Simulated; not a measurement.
**Single-point calculation of BaTiO$_{3}$ (part 2 of 2)**

The same run, continued: BaTiO$_{3}$ (P4mm, 5 atoms in the cell); DFT, HSE06, plane waves, PAW, no spin polarisation; cutoff 420 eV, 4×4×4 k-mesh, fixed occupations. The structure derives from an entry of the Crystallography Open Database. The geometry comes from this level: r2SCAN.

Geometry of the input (Å; fractional positions):
```
3.9724  0.0000  0.0000
0.0000  3.9724  0.0000
0.0000  0.0000  4.1122
Ba 0.0000  0.0000  -0.0044
Ti 0.5000  0.5000  0.4775
O  0.5000  0.5000  0.0345
O  0.5000  0.0000  0.5176
O  0.0000  0.5000  0.5176
```

### Output, continued
```
--- Band table (eV; the first three rows and the last of 18) ---
  k-point 0: bands = ["-51.5556", "-26.2408", "-26.1258", "-26.1258", "-16.9411", "-9.3183", "-8.6997", "-8.5641", "-1.1481", "-1.0828", "-1.0828", "6.5590", "6.6618", "6.6618", "7.5930", "7.5930", "7.8932", "8.5840", "8.8227", "8.8227", "12.5913", "13.0771", "13.0771", "14.8491", "15.0231"]
  k-point 1: bands = ["-51.5554", "-26.2595", "-26.1246", "-26.1246", "-16.8837", "-9.3721", "-8.6474", "-8.5507", "-1.0044", "-1.0044", "-0.8828", "5.6747", "6.4677", "6.4677", "7.2609", "7.2609", "7.5373", "7.7544", "8.6777", "8.6777", "12.6552", "13.7782", "13.7782", "14.8453", "16.1332"]
  k-point 2: bands = ["-51.5552", "-26.2782", "-26.1234", "-26.1234", "-16.8246", "-9.5068", "-8.5373", "-8.4954", "-0.9223", "-0.9223", "-0.6130", "4.8514", "6.2049", "6.2049", "7.0633", "7.0633", "7.1189", "7.2252", "8.5363", "8.5363", "12.7218", "14.4542", "14.4542", "14.8458", "16.9712"]
  k-point 17: bands = ["-51.5534", "-26.2694", "-26.1753", "-26.1753", "-16.6449", "-8.5815", "-8.3055", "-8.3055", "-1.9276", "-1.9276", "-1.7572", "4.3088", "5.0682", "5.1050", "6.5417", "6.6304", "6.6304", "8.9355", "8.9355", "9.2813", "15.1420", "15.1420", "15.2605", "17.1757", "17.4887"]
```

### File bands.tsv
```
# k_distance	band_0	band_1	band_2	band_3	band_4	band_5	band_6	band_7	band_8	band_9	band_10	band_11	band_12	band_13	band_14	band_15	band_16	band_17	band_18	band_19	band_20	band_21	band_22	band_23	band_24
# fermi_ev = 9.281336
# lock_threshold_ev = 1e-6
# [0, 0, 0] at k_distance = 0.000000
# [0, 0.5, 0] at k_distance = 0.790862
# [0.5, 0.5, 0] at k_distance = 1.581724
# [0, 0, 0.5] at k_distance = 2.936185
# [0, 0.5, 0.5] at k_distance = 3.727047
# [0.5, 0.5, 0.5] at k_distance = 4.517909
# [-0.5, -0.5, 0.479167] at k_distance = 6.755031
# levels_relative_to = fermi_ev
# free_energy_ev = -10163.491079
# largest_residual_norms_ev = 2.117e-4 3.001e-4 4.035e-4 3.624e-4 1.103e-4 4.098e-4 6.975e-4 5.108e-4 5.167e-4 4.920e-4 4.955e-4 2.207e-3 3.167e-3 2.366e-3 3.480e-3 3.486e-3 2.780e-3 3.398e-3 2.519e-3 3.037e-3 1.451e-3 2.448e-3 1.779e-3 1.038e-3 1.013e-3
0.000000	-60.836969	-35.522123	-35.407086	-35.407086	-26.222451	-18.599678	-17.981056	-17.845394	-10.429446	-10.364148	-10.364148	-2.722340	-2.619534	-2.619534	-1.688383	-1.688383	-1.388093	-0.697320	-0.458641	-0.458641	3.309930	3.795794	3.795794	5.567763	5.741757
0.790862	-60.836064	-35.518627	-35.464553	-35.403141	-26.074602	-18.831469	-17.905773	-17.520837	-10.223220	-10.137181	-9.988556	-4.457158	-3.116951	-3.107484	-2.707245	-2.075086	-2.039718	-1.776897	-1.428244	-1.225626	3.903686	5.181687	5.256003	5.631079	7.372817
1.581724	-60.835173	-35.515112	-35.459520	-35.459520	-25.981987	-18.325526	-17.721864	-17.721864	-10.545288	-10.545288	-9.975467	-4.833798	-4.424476	-4.226082	-3.088012	-3.088012	-2.134336	-1.130985	-1.130985	-0.040916	5.305065	5.305065	5.781163	5.887616	9.398608
2.936185	-60.836531	-35.559562	-35.404771	-35.404771	-26.105931	-18.788140	-17.818624	-17.776775	-10.203604	-10.203604	-9.894298	-4.429928	-3.076464	-3.076464	-2.218000	-2.218000	-2.162484	-2.056130	-0.745005	-0.745005	3.440495	5.172828	5.172828	5.564492	7.689873
3.727047	-60.835644	-35.554810	-35.461090	-35.400823	-26.007123	-18.209129	-18.023124	-17.733510	-10.464354	-10.345990	-9.936483	-4.709871	-4.436804	-4.185278	-3.140164	-2.810062	-1.986437	-1.115541	-1.057635	-0.386919	5.206308	5.236616	5.600197	6.469488	9.226884
4.517909	-60.834754	-35.550724	-35.456677	-35.456677	-25.926230	-17.862862	-17.586859	-17.586859	-11.208969	-11.208969	-11.038564	-4.972580	-4.213184	-4.176332	-2.739638	-2.650980	-2.650980	-0.345820	-0.345820	0.000000	5.860643	5.860643	5.979151	7.894396	8.207320
6.755031	-60.834741	-35.550566	-35.456686	-35.456686	-25.926470	-17.864965	-17.587465	-17.587465	-11.206318	-11.206318	-11.034808	-4.970216	-4.213115	-4.170693	-2.746051	-2.651659	-2.651659	-0.350529	-0.350529	0.000023	5.857784	5.857784	5.978281	7.892808	8.218119
```

### File rho_z.tsv
```
# z_ang	rho[e/angstrom^3]
# format = dft-planar-average/11
# lattice	3.972365253	0.000000000	0.000000000
# lattice	0.000000000	3.972365253	0.000000000
# lattice	0.000000000	0.000000000	4.112228563
# sites	5
# site	56	0.000000000	0.000000000	-0.017919513
# site	22	1.986182626	1.986182626	1.963695267
# site	8	1.986182626	1.986182626	0.142057094
# site	8	1.986182626	0.000000000	2.128667912
# site	8	0.000000000	1.986182626	2.128667912
0.000000	7.240576e-1
0.137074	7.553190e-1
0.274149	7.281296e-1
0.411223	6.458058e-1
0.548297	5.283683e-1
0.685371	4.070877e-1
0.822446	3.072049e-1
0.959520	2.408161e-1
1.096594	2.160258e-1
1.233669	2.494255e-1
1.370743	3.660541e-1
1.507817	5.800719e-1
1.644891	8.755356e-1
1.781966	1.191524e0
1.919040	1.434486e0
2.056114	1.528110e0
2.193189	1.443878e0
2.330263	1.202086e0
2.467337	8.752948e-1
2.604411	5.695752e-1
2.741486	3.605012e-1
2.878560	2.506267e-1
3.015634	2.080716e-1
3.152709	2.122589e-1
3.289783	2.502217e-1
3.426857	3.093156e-1
3.563931	3.790621e-1
3.701006	4.574154e-1
3.838080	5.495720e-1
3.975154	6.470258e-1
```

### File v_z.tsv
```
# z_ang	v_es[eV]	v_tot[eV]
# format = dft-planar-average/11
# xc	hse06
# density_cutoff_ev	1680
# datasets	Ba=:simpson_from_first_knot:soft:fock:shift=0	Ti=:simpson_from_first_knot:soft:fock:shift=0	O=:simpson_from_first_knot:soft:fock:shift=0
# lattice	3.972365253	0.000000000	0.000000000
# lattice	0.000000000	3.972365253	0.000000000
# lattice	0.000000000	0.000000000	4.112228563
# sites	5
# site	56	0.000000000	0.000000000	-0.017919513
# site	22	1.986182626	1.986182626	1.963695267
# site	8	1.986182626	1.986182626	0.142057094
# site	8	1.986182626	0.000000000	2.128667912
# site	8	0.000000000	1.986182626	2.128667912
0.000000	8.082618e-1	-9.470814e0
0.137074	7.758426e-1	-9.503316e0
0.274149	1.524073e0	-8.558273e0
0.411223	2.950672e0	-6.757572e0
0.548297	4.828460e0	-4.372253e0
0.685371	6.938486e0	-1.687921e0
0.822446	8.865885e0	7.720620e-1
0.959520	9.975662e0	2.233870e0
1.096594	1.025925e1	2.638259e0
1.233669	9.781146e0	2.092405e0
1.370743	8.829637e0	6.363599e-1
1.507817	7.035105e0	-1.985138e0
1.644891	4.543617e0	-5.293658e0
1.781966	2.327643e0	-8.203589e0
1.919040	6.595959e-1	-1.031130e1
2.056114	-1.439703e-1	-1.130698e1
2.193189	1.698336e-1	-1.088953e1
2.330263	1.610258e0	-9.090896e0
2.467337	3.903701e0	-6.185200e0
2.604411	6.630632e0	-2.673843e0
2.741486	9.355148e0	9.064001e-1
2.878560	1.094188e1	3.180324e0
3.015634	1.104031e1	3.456040e0
3.152709	1.040462e1	2.832303e0
3.289783	9.279305e0	1.597948e0
3.426857	7.964983e0	-1.026855e-1
3.563931	6.497098e0	-2.087847e0
3.701006	4.680264e0	-4.500044e0
3.838080	2.920093e0	-6.778612e0
3.975154	1.583198e0	-8.495182e0
```

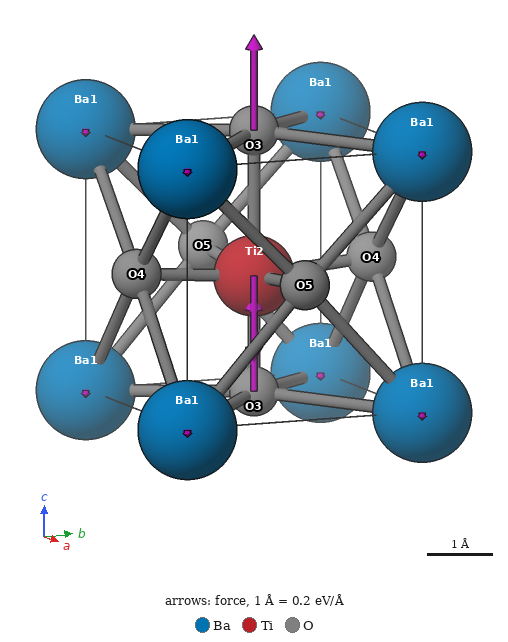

**Figure 1.** Forces on the atoms as pink arrows (ball-and-stick view of the cell of the calculation, seen slightly off an axis; atoms are numbered from 1 in the order of the input); the smallest are left out. The largest act on O3 (0.30 eV/Å); Ti2 (0.27 eV/Å). The geometry is not a stationary point of this energy.

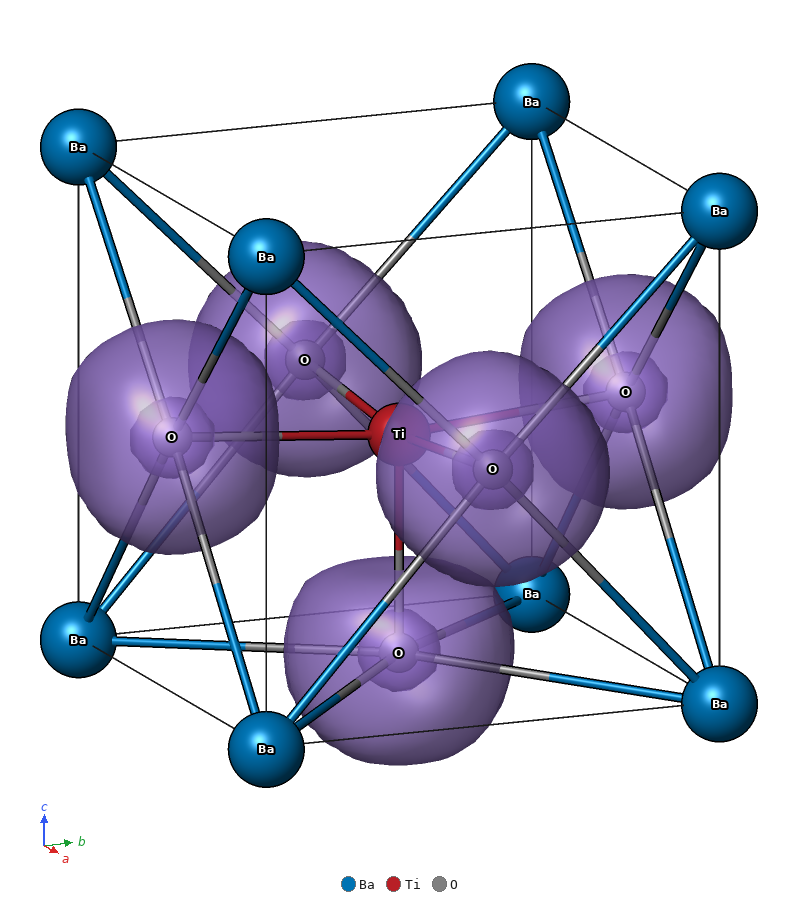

**Figure 2.** Isosurface of the electron localisation function at 0.65 (purple), seen slightly off an axis. Core shells and regions of very low density are left out. Sticks mark near contacts. The outline is the cell set on symmetry axes. Values along some short contacts: Ti–O (1.82 Å): the ELF is about 0.30 at the midpoint. In a PAW calculation such maps are meaningful between the atoms, not at the nuclei.

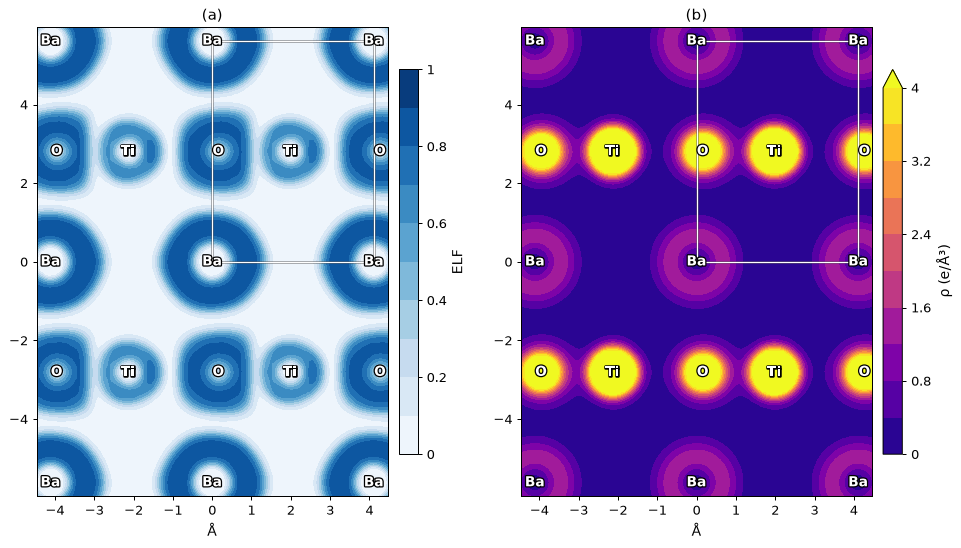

**Figure 3.** (a) electron localisation function; (b) valence pseudo-density on the (110) plane of the conventional cell. The plane passes through Ba, Ti and O nuclei. Ti–O (1.82 Å): ρ at the midpoint is about 1 e/Å³; the ELF is about 0.30 at the midpoint. Ba–O (2.81 Å): ρ at the midpoint is about 0.2 e/Å³; the ELF is about 0.10 at the midpoint, which marks a largely ionic contact. Away from the nuclei the density in this plane falls to 0.03 e/Å³ at its lowest. The strong features right at Ba and Ti lie inside the PAW spheres (semicore, d or f shells) and say nothing about bonding.

Run time: the HSE06 single point behind this (5 atoms in its input) took 38 s of wall time on 4 threads of Arm Neoverse V2, with a peak memory of 1.4 GiB. Launch command: `dft run input.yaml --threads 4 --pin off --max-ram 5529MiB --backend cpu --events-out ev --progress --plain --runs-dir out`. The host was shared, and the program was a development build.
